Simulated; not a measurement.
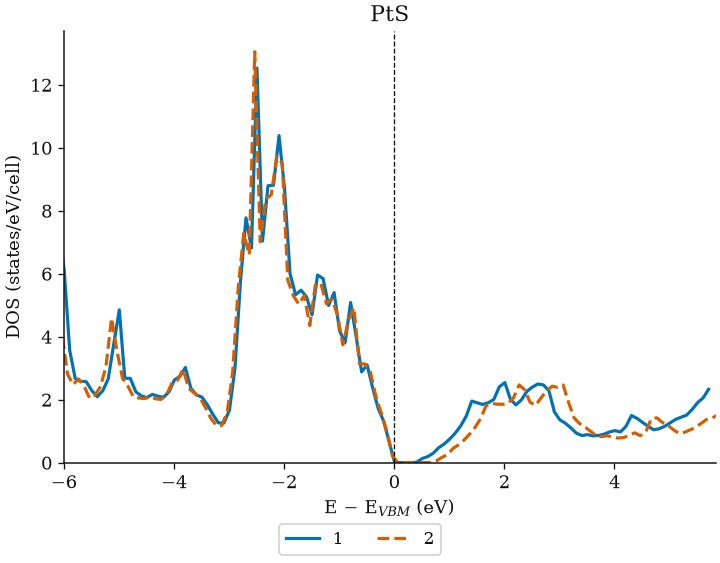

Total densities of states of PtS, space group P4_2/mmc (No. 131), 4 atoms in the cell, by two methods on the same cell. Each is counted from its own valence-band top.

**Which curve is which? The methods: r2SCAN, PBE.**

1 is PBE; 2 is r2SCAN. PBE gives a gap of 0.42 eV and r2SCAN gives a gap of 0.74 eV.

Settings. PBE: DFT PBE, scalar-relativistic, plane waves, PAW, no spin polarisation, 10×10×6 k mesh, 420 eV cutoff. r2SCAN: DFT r2SCAN, scalar-relativistic, plane waves, PAW, no spin polarisation, 10×10×6 k mesh, 500 eV cutoff, Gaussian smearing of 0.02 eV.

Spin-orbit coupling is left out, which matters for Pt.

Of two timed runs behind this (inputs of 4 atoms), the shorter took 60 s of wall time and the longer 95 s, on one thread of Arm Neoverse V2. The hosts were shared, so the times are rough. The program was a development build.
